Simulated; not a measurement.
Geometry optimisation.

```
crystal:
  lattice:
    - [3.80935436, 0.0, 0.0]
    - [-1.90467718, 3.29899583, 0.0]
    - [0.0, 0.0, 8.27936047]
  atoms:
    - { symbol: Yb, position: [0.0, 0.0, 0.0] }
    - { symbol: Yb, position: [0.0, 0.0, 0.5] }
    - { symbol: Si, position: [0.3333, 0.6667, 0.25] }
    - { symbol: Si, position: [0.3333, 0.6667, 0.75] }
    - { symbol: Si, position: [0.6666, 0.3333, 0.25] }
    - { symbol: Si, position: [0.6666, 0.3333, 0.75] }
  symmetry: { tolerance: 0.0003 }
kpoints:
  mp_grid: { grid: [3, 3, 1], shift: [0, 0, 0] }
magnetization:
  spin_polarized: false
scf:
  occupations: { method: fermi_dirac }
hamiltonian:
  pseudopotentials: { kind: paw }
  xc: pbe
basis:
  ecutwfc: 420
  xc_grid: 4
output:
  forces: true
  stress: true
  eigenvalues: true
  write_density: true
  write_potential: true
  elf: true
  volumetric_format: npy
relax:
  max_steps: 40
  cell: {}
accuracy: low
```

Launched with:
```bash
dft run input.yaml --threads 1 --pin off --max-ram 2560MiB --backend cpu --events-out ev --progress --plain --runs-dir out
```

### How does the optimisation go?

The optimisation met its thresholds at geometry 5, counting the start as the first. The energy fell by about 83 meV/atom from the first step to the last. All forces vanish by symmetry, so only the cell moves. The volume grows from 17.3 to 18.5 Å³ per atom (+7 %).

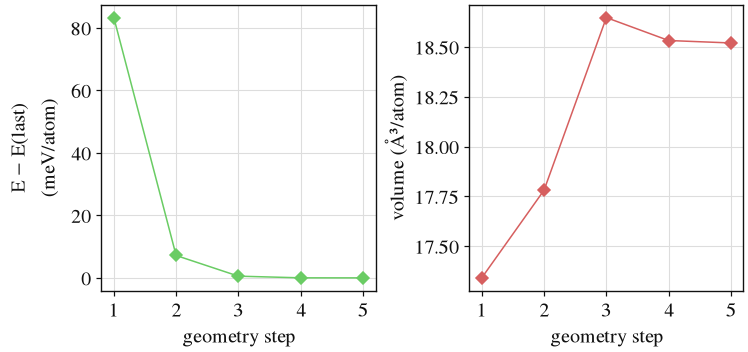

History of the run, step by step. Atoms and cell relax. A closing SCF on a freshly chosen basis isn't drawn.

### Is anything amiss with this input?

Its settings were drawn outside the usual range, so the numbers aren't converged properties of the system.

The calculation behind this (6 atoms in its input) took 7.8 s (wall time) on one thread (processor not recorded). The program was a development build.
